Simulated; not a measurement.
## SnO: 7 runs along one coordinate

System: SnO (Pmn2₁, 4 atoms in the cell).
Method: DFT PBEsol, scalar-relativistic, plane waves, PAW, no spin polarisation.

The 7 runs differ only in the geometry, by a strain of the cell at fixed fractional positions. Against run 4, the strain is εxx = η and εyy = η. The structure derives from a Materials Project entry.

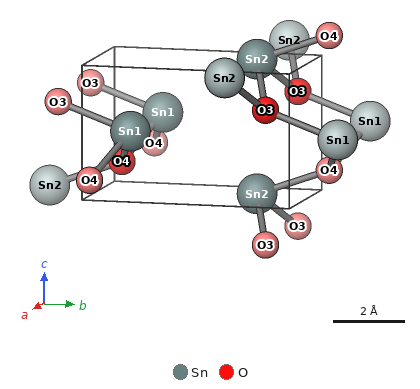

Figure 1. The structure of run 4 (ball-and-stick view of the cell of the calculation, seen slightly off an axis; neighbours outside the cell are drawn fainter; atoms are numbered from 1 in the order of the input).

## Input of run 4
```yaml
crystal:
  lattice:
    - [3.5642766451, 0.0, 0.0]
    - [0.0, 6.1328590783, 0.0]
    - [0.0, 0.0, 3.8941648049]
  atoms:
    - { symbol: Sn, position: [0.0, 0.2337892808, 0.5261742991] }
    - { symbol: Sn, position: [0.5, 0.7662107192, 0.0261742991] }
    - { symbol: O, position: [0.0, 0.8853564082, 0.7238267009] }
    - { symbol: O, position: [0.5, 0.1146435918, 0.2238267009] }
basis:
  ecutwfc: 420
kpoints:
  mp_grid: { grid: [8, 6, 8] }
hamiltonian:
  xc: pbesol
scf:
  occupations: { method: gaussian, width: 0.05 }
output:
  forces: true
  stress: true
  eigenvalues: true
```

Lattice vectors (Å) and fractional positions of run 4:
```
   3.564277    0.000000    0.000000
   0.000000    6.132859    0.000000
   0.000000    0.000000    3.894165
Sn  0.000000  0.233789  0.526174
Sn  0.500000  0.766211  0.026174
O   0.000000  0.885356  0.723827
O   0.500000  0.114644  0.223827
```

Run 3 differs from it as follows:
```diff
-    - [3.5642766451, 0.0, 0.0]
-    - [0.0, 6.1328590783, 0.0]
+    - [3.4399414133, 0.0, 0.0]
+    - [0.0, 5.9189221337, 0.0]
```

## Results, with one run withheld

| run | strain parameter η (%) | free energy per atom, from the lowest run given (meV) | pressure (GPa) | gap on the mesh (eV) |
| --- | --- | --- | --- | --- |
| 1 | −13.9535 | 135.18 | 21.73 | 0.93 |
| 2 | −10.4651 | 0.00 | 8.89 | 1.12 |
| 3 | −3.4884 | ? | ? | ? |
| 4 | 0.0000 | 80.23 | −10.18 | 1.38 |
| 5 | 3.4884 | 208.47 | −12.83 | 1.35 |
| 6 | 5.2279 | 284.36 | −13.75 | 1.34 |
| 7 | 6.9767 | 367.11 | −14.44 | 1.32 |

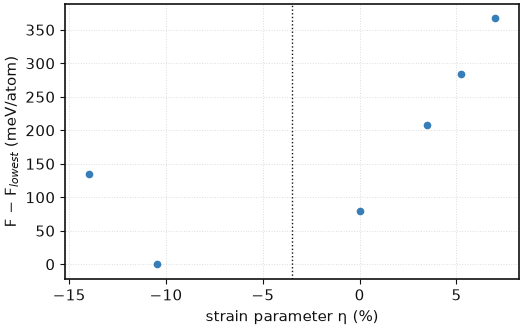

Figure 2. Free energy per atom of the runs given; the dotted line marks run 3.

What should run 3 give?

A cubic polynomial in the coordinate, fitted to the 6 runs given, misses them by at most 1.64 meV per atom. With x = η + 1.4543, it reads F = 35.276 + 27.027 x + 1.9916 x² − 0.064622 x³ (meV per atom). At run 3 it gives −10.92 meV per atom, and the run itself gives −6.97. The fit has its minimum at η = −6.8320 %. The gap on the mesh lies between 0.93 eV (run 1) and 1.38 eV (run 4); run 3 has 1.35 eV. These are gaps of this functional on this mesh, which can miss the band edges; they aren't the measured gap.

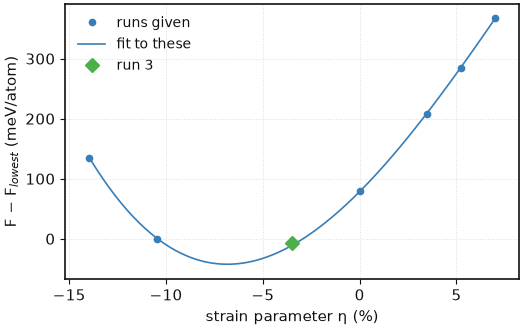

Figure 3. The fit and the withheld run.

## Output, shortened to warnings, some set-up lines, iterations and results (run 3)
```
Basis set: ecut = 420 eV, 1557 PW (Γ), exchange–correlation on 48×80×54 points (8 copies of the dense FFT grid, shifted against one another)
Symmetry: 4 space group operations
k-points: 100 of 384 (time reversal used)
Initial density: superposition of atomic densities (neutral atoms: chi_scale 0, normalization atom), corrected by the library's trained network
[...]
SCF iter   1: F=—  HF=-13020.950187 eV  |F-HF|=—  |Δ(HF+E_count)|=         —  Δρ=1.50e-2  dr2=1.82e-1  ethr=1.77e-3  ⟨swp⟩=6.1  Hψ=11378  notcnv=0
SCF iter   2: F=—  HF=-13020.913664 eV  |F-HF|=—  |Δ(HF+E_count)|=   3.65e-2  Δρ=2.12e-3  dr2=3.78e-3  ethr=4.55e-4  ⟨swp⟩=2.3  Hψ=3992  notcnv=0
SCF iter   3: F=—  HF=-13020.913265 eV  |F-HF|=—  |Δ(HF+E_count)|=   4.00e-4  Δρ=6.57e-4  dr2=2.70e-4  ethr=9.46e-6  ⟨swp⟩=2.0  Hψ=3290  notcnv=0
SCF iter   4: F=—  HF=-13020.913271 eV  |F-HF|=—  |Δ(HF+E_count)|=   6.13e-6  Δρ=2.66e-4  dr2=5.06e-5  ethr=6.75e-7  ⟨swp⟩=2.1  Hψ=4365  notcnv=0
SCF iter   5: F=—  HF=-13020.913275 eV  |F-HF|=—  |Δ(HF+E_count)|=   3.59e-6  Δρ=4.06e-5  dr2=5.77e-7  ethr=1.26e-7  ⟨swp⟩=2.1  Hψ=4253  notcnv=0
SCF iter   6: F=-13020.913276 eV  HF=-13020.913276 eV  |F-HF|=7.54e-8  |Δ(HF+E_count)|=   1.14e-6  Δρ=1.10e-5  dr2=4.49e-8  ethr=2.50e-10  ⟨swp⟩=6.9  Hψ=11652  notcnv=0
SCF 1 converged in 6 iterations: F = -13020.913276 eV  dr2 = 4.49e-8
SCF converged after 6 iterations
Free energy (F): -13020.913276 eV
Harris-Foulkes:  -13020.913276 eV  (|F-HF|=7.54e-8)
Internal energy: -13020.913276 eV  (E = F + TS)
E sigma→0 (E₀):  -13020.913276 eV
Fermi energy:    7.946441 eV
--- Per-component energies (eV) ---
  E_band       = -249.725884
  E_kinetic    = 716.961355
  E_local      = -2933.309825  (includes V_loc(G=0)·N_el)
  E_nonlocal   = 35.482460
  E_hartree    = 1543.055202
  E_xc         = -902.530263
  E_vxc        = -378.270329  (∫ρ·V_xc dr)
  E_paw        = -8432.281721  (= ΣΔE_a)
  E_vpaw       = -776.702601  (= ΣTr[D̂ρ^β])
  E_aug_tail   = 0.004770  (compensation charges beyond the density's cutoff)
  E_ewald      = -3048.935509
  E_core_change = 0.640255  (= ΣΔE_core)
  E_smearing   = -0.000000  (= −TS)
  E_closure    = -0.000000  (closes the sum)
  Σ components = -13020.913276   (vs F -13020.913276, Δ=0.00e0)
--- Forces (eV/Å), atoms counted from 1 ---
  atom   1  Sn     0.00000000    -1.05224957    -0.24126870
  atom   2  Sn     0.00000000     1.05224957    -0.24126870
  atom   3  O      0.00000000     0.11488893     0.24137308
  atom   4  O      0.00000000    -0.11488893     0.24137308
  max |Σ_I F_I| component: 2.09e-4 eV/Å
--- Stress (GPa, compression-positive) ---
       -7.121358       0.000000       0.000000
        0.000000      -6.849687       0.000000
        0.000000       0.000000      -4.301604
  P = ⅓ Tr σ = -6.0909 GPa (-60.909 kbar)
```

Time and hardware: 7 timed runs behind this (PBEsol single point; inputs of 4 atoms) needed 9.8 to 16 s of wall time each (median 13 s), on one thread (processor not recorded). The program was a development build.
